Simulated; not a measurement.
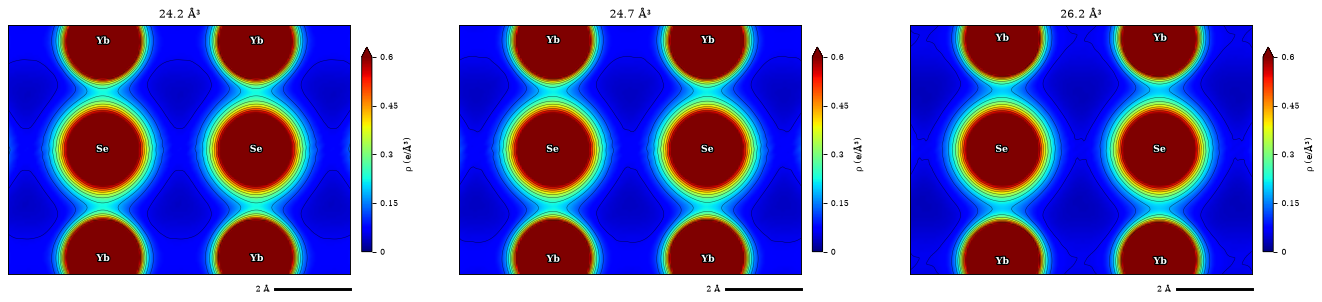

YbSe. The valence electron density of cells scaled evenly to different volumes (given per atom above each panel), on the (011̄) plane of each (indices in the axes of the cell below), at one length scale and on one colour scale.

No Hubbard U on the f states and no spin–orbit coupling; the program warned that a starting moment wasn't kept; spin-polarised, but the moments vanished.

Computed with an electronic-structure code, Kohn-Sham DFT of a periodic cell, PBE, built-in PAW.

The density is the valence pseudo-density of a PAW calculation; it isn't the true density close to the nuclei.

The largest cell:

```xyz
2
Lattice="0.0000 2.9721 2.9721 2.9721 0.0000 2.9721 2.9721 2.9721 0.0000" Properties=species:S:1:pos:R:3 pbc="T T T"
Yb    0.0000    0.0000    0.0000
Se    2.9721    2.9721    2.9721
```

| volume (Å³/atom) | Yb–Se contact in the plane (Å) | ρ at its midpoint (e/Å³) | pressure (GPa) | 
| --- | --- | --- | --- |
| 24.23 | 2.894 | 0.234 | 1.9 | 
| 24.74 | 2.914 | 0.226 | 0.8 | 
| 25.75 | 2.953 | ? | ? | 
| 26.25 | 2.972 | 0.206 | −2.0 | 

Estimate the missing row, and compare with the calculation.

Answer. Over the known rows ln ρ falls by 1.63 per Å of Yb–Se distance (a least-squares line), which gives 0.212 e/Å³ at 2.953 Å; the calculation gives 0.212 e/Å³. For the pressure, a straight line in volume between the neighbouring rows gives −1.1 GPa; the calculation gives −1.2.

Cost: 4 timed runs behind this (PBE single point; inputs of 2 atoms) took 3.8 to 4.1 s of wall time each, on 2 threads of Arm Neoverse V2. Launch command: `dft run input.yaml --threads 2 --pin off --max-ram 5120MiB --backend cpu --events-out ev --progress --plain --runs-dir out`. The hosts were shared with other jobs. The program was a development build.
